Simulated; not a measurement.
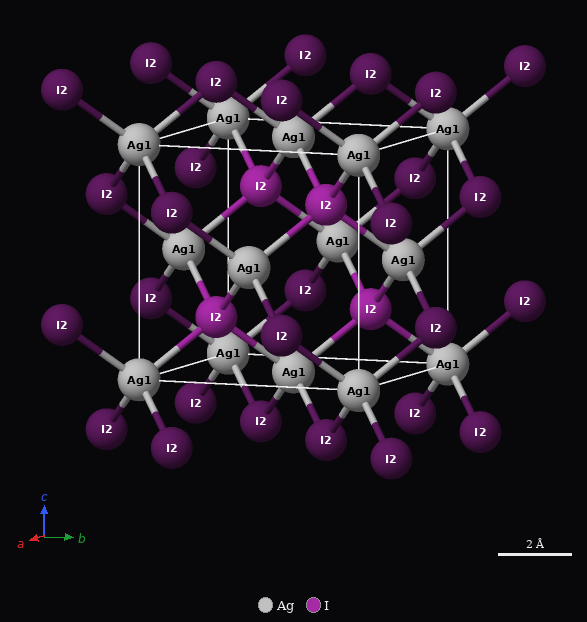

Figure 1. The structure (ball-and-stick view of the cell 4 times as large as that of the calculation, set on its symmetry axes, seen slightly off an axis; neighbours outside the cell are drawn fainter; atoms are numbered from 1 in the order of the input). Near neighbours in the crystal (not all of them lie inside the picture): Ag has 4 I at 2.85 Å; I has 4 Ag at 2.85 Å.

## AgI: one change and its effect

System: AgI (2 atoms in the cell).
Method of run 1: DFT, PBE, plane waves, PAW, no spin polarisation.

The structure derives from an entry of the Crystallography Open Database. The geometry comes from this level: r2SCAN. Text and figures count atoms from 1; the logs count them from 0 in places.

**Input, run 1**
```yaml
crystal:
  lattice:
    - [0.0, 3.2886328091, 3.2886328091]
    - [3.2886328091, 0.0, 3.2886328091]
    - [3.2886328091, 3.2886328091, 0.0]
  atoms:
    - { symbol: Ag, position: [0.0, 0.0, 0.0] }
    - { symbol: I, position: [0.25, 0.25, 0.25] }
kpoints:
  mp_grid: { grid: [4, 4, 4] }
hamiltonian:
  xc: pbe
scf:
  occupations: { method: fixed }
  n_extra_bands: 4
output:
  forces: true
  stress: true
  eigenvalues: true
```

Command:
```bash
dft run input.yaml --threads 4 --pin off --max-ram 3686MiB --backend cpu --events-out ev --progress --plain --runs-dir out
```

Hardware: 4 threads of Arm Neoverse N1, 98 GiB of memory available, shared host.

**Output, shortened to warnings, some set-up lines, iterations and results (run 1)**
```
Basis set: ecut = 420 eV, 1411 PW (Γ), exchange–correlation on 64×64×64 points (8 copies of the dense FFT grid, shifted against one another)
Symmetry: 24 space group operations
k-points: 8 of 64 (time reversal used)
Initial density: superposition of atomic densities (neutral atoms: chi_scale 0, normalization atom), corrected by the library's trained network
[...]
SCF iter   1: F=—  HF=-15103.987032 eV  |F-HF|=—  |Δ(HF+E_count)|=         —  Δρ=7.36e-4  dr2=5.73e-4  ethr=1.77e-3  ⟨swp⟩=5.1  Hψ=707  notcnv=0  defer=13
SCF iter   2: F=—  HF=-15103.987257 eV  |F-HF|=—  |Δ(HF+E_count)|=   2.25e-4  Δρ=5.83e-4  dr2=2.11e-4  ethr=1.59e-6  ⟨swp⟩=3.4  Hψ=423  notcnv=0  defer=13
SCF iter   3: F=—  HF=-15103.987277 eV  |F-HF|=—  |Δ(HF+E_count)|=   2.05e-5  Δρ=1.80e-4  dr2=1.85e-5  ethr=5.87e-7  ⟨swp⟩=2.0  Hψ=319  notcnv=0  defer=13
SCF iter   4: F=—  HF=-15103.987297 eV  |F-HF|=—  |Δ(HF+E_count)|=   1.96e-5  Δρ=8.22e-5  dr2=3.42e-6  ethr=5.14e-8  ⟨swp⟩=2.0  Hψ=255  notcnv=0  defer=13
SCF iter   5: F=—  HF=-15103.987309 eV  |F-HF|=—  |Δ(HF+E_count)|=   1.24e-5  Δρ=1.65e-5  dr2=1.56e-7  ethr=9.50e-9  ⟨swp⟩=2.0  Hψ=258  notcnv=0  defer=14
SCF iter   6: F=-15103.987310 eV  HF=-15103.987310 eV  |F-HF|=7.89e-9  |Δ(HF+E_count)|=   7.25e-7  Δρ=1.57e-6  dr2=1.77e-9  ethr=2.78e-10  ⟨swp⟩=9.2  Hψ=927  notcnv=0
SCF 1 converged in 6 iterations: F = -15103.987310 eV  dr2 = 1.77e-9
SCF converged after 6 iterations
Free energy (F): -15103.987310 eV
Harris-Foulkes:  -15103.987310 eV  (|F-HF|=7.89e-9)
Internal energy: -15103.987310 eV  (E = F + TS)
E sigma→0 (E₀):  -15103.987310 eV
Fermi energy:    6.263884 eV
--- Per-component energies (eV) ---
  E_band       = -793.826247
  E_kinetic    = 716.631969
  E_local      = -5593.097626  (includes V_loc(G=0)·N_el)
  E_nonlocal   = -7.905202
  E_hartree    = 2642.221911
  E_xc         = -311.292411
  E_vxc        = -361.242798  (∫ρ·V_xc dr)
  E_paw        = -8721.219505  (= ΣΔE_a)
  E_vpaw       = -832.657489  (= ΣTr[D̂ρ^β])
  E_aug_tail   = 0.000277  (compensation charges beyond the density's cutoff)
  E_ewald      = -3829.326723
  E_smearing   = -0.000000  (= −TS)
  E_closure    = -0.000000  (closes the sum)
  Σ components = -15103.987310   (vs F -15103.987310, Δ=0.00e0)
--- Forces (eV/Å), atoms counted from 1 ---
  atom   1  Ag     0.00000000    -0.00000000    -0.00000000
  atom   2  I     -0.00000000     0.00000000     0.00000000
  max |Σ_I F_I| component: 1.39e-17 eV/Å
--- Stress (GPa, compression-positive) ---
        0.764332       0.000000      -0.000000
       -0.000000       0.764332       0.000000
        0.000000       0.000000       0.764332
  P = ⅓ Tr σ = 0.7643 GPa (7.643 kbar)
```

The input of run 2 differs as follows (lines with − go, lines with + come):
```diff
-  occupations: { method: fixed }
+  occupations: { method: tetrahedron }
```

How does run 2 compare with run 1?

The energy doesn't change within 0.01 meV per atom. The number of SCF iterations is the same.

**Output, shortened to warnings, some set-up lines, iterations and results (run 2)**
```
Warning: output.forces, output.stress, relax.cell or npt_langevin: where a Kohn–Sham band that disperses or a degenerate level is filled in part under the method tetrahedron, the forces or the stress that this run publishes need not agree with its energy (scf.occupations.method in the input reference, under Limitations); prefer a smearing scheme for the forces or the stress
Basis set: ecut = 420 eV, 1411 PW (Γ), exchange–correlation on 64×64×64 points (8 copies of the dense FFT grid, shifted against one another)
Symmetry: 24 space group operations
k-points: 8 of 64 (time reversal used)
Initial density: superposition of atomic densities (neutral atoms: chi_scale 0, normalization atom), corrected by the library's trained network
[...]
SCF iter   1: F=—  HF=-15103.987039 eV  |F-HF|=—  |Δ(HF+E_count)|=         —  Δρ=7.40e-4  dr2=5.83e-4  ethr=1.77e-3  ⟨swp⟩=6.2  Hψ=844  notcnv=0
SCF iter   2: F=—  HF=-15103.987248 eV  |F-HF|=—  |Δ(HF+E_count)|=   2.10e-4  Δρ=5.94e-4  dr2=2.20e-4  ethr=1.62e-6  ⟨swp⟩=4.0  Hψ=478  notcnv=0
SCF iter   3: F=—  HF=-15103.987262 eV  |F-HF|=—  |Δ(HF+E_count)|=   1.35e-5  Δρ=1.78e-4  dr2=1.79e-5  ethr=6.12e-7  ⟨swp⟩=3.0  Hψ=346  notcnv=0
SCF iter   4: F=—  HF=-15103.987297 eV  |F-HF|=—  |Δ(HF+E_count)|=   3.52e-5  Δρ=8.12e-5  dr2=3.20e-6  ethr=4.98e-8  ⟨swp⟩=3.1  Hψ=302  notcnv=0
SCF iter   5: F=—  HF=-15103.987309 eV  |F-HF|=—  |Δ(HF+E_count)|=   1.23e-5  Δρ=1.50e-5  dr2=1.27e-7  ethr=8.89e-9  ⟨swp⟩=3.8  Hψ=315  notcnv=0
SCF iter   6: F=-15103.987310 eV  HF=-15103.987310 eV  |F-HF|=8.24e-9  |Δ(HF+E_count)|=   6.76e-7  Δρ=1.70e-6  dr2=1.72e-9  ethr=2.78e-10  ⟨swp⟩=4.9  Hψ=621  notcnv=0
SCF 1 converged in 6 iterations: F = -15103.987310 eV  dr2 = 1.72e-9
SCF converged after 6 iterations
Stability not checked: this state was not tested for a lower state beside it, because cold or Methfessel-Paxton smearing, or corrected tetrahedra, fill the levels in a way that the test cannot read (fill_not_monotonic; see scf.lower_state_search)
Free energy (F): -15103.987310 eV
Harris-Foulkes:  -15103.987310 eV  (|F-HF|=8.24e-9)
Internal energy: -15103.987310 eV  (E = F + TS)
E sigma→0 (E₀):  -15103.987310 eV
Fermi energy:    6.263868 eV
--- Per-component energies (eV) ---
  E_band       = -793.827276
  E_kinetic    = 716.632013
  E_local      = -5593.098838  (includes V_loc(G=0)·N_el)
  E_nonlocal   = -7.904990
  E_hartree    = 2642.222999
  E_xc         = -311.292431
  E_vxc        = -361.242818  (∫ρ·V_xc dr)
  E_paw        = -8721.219617  (= ΣΔE_a)
  E_vpaw       = -832.657620  (= ΣTr[D̂ρ^β])
  E_aug_tail   = 0.000277  (compensation charges beyond the density's cutoff)
  E_ewald      = -3829.326723
  E_smearing   = -0.000000  (= −TS)
  E_closure    = 0.000000  (closes the sum)
  Σ components = -15103.987310   (vs F -15103.987310, Δ=0.00e0)
--- Forces (eV/Å), atoms counted from 1 ---
  atom   1  Ag     0.00000000    -0.00000000    -0.00000000
  atom   2  I     -0.00000000     0.00000000     0.00000000
  max |Σ_I F_I| component: 1.85e-17 eV/Å
--- Stress (GPa, compression-positive) ---
        0.764333      -0.000000      -0.000000
        0.000000       0.764333       0.000000
        0.000000       0.000000       0.764333
  P = ⅓ Tr σ = 0.7643 GPa (7.643 kbar)
```

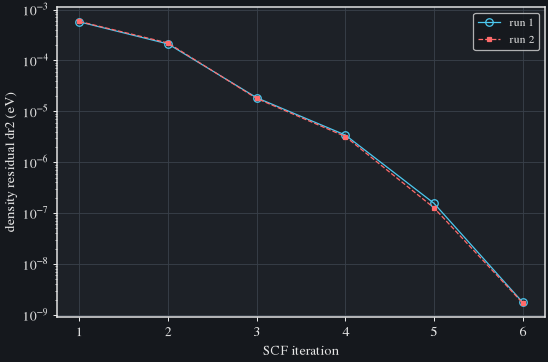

Figure 2. Convergence of the two runs: density residual dr2 against the SCF iteration. Run 1 takes 6 iterations in all, and run 2 takes 6.

**The two runs side by side**

| quantity | run 1 | run 2 |
| --- | --- | --- |
| outcome | converged | converged |
| free energy per atom (eV) | −7551.9937 | −7551.9937 |
| gap on the mesh (eV) | 1.34 | 1.34 |
| pressure (GPa) | 0.76 | 0.76 |
| largest force (eV/Å) | 0.000 | 0.000 |
| SCF iterations | 6 | 6 |
| irreducible k-points | 8 | 8 |
| plane waves at Γ | 1411 | 1411 |
| wall time (shared host) | 0.98 s | 1 s |
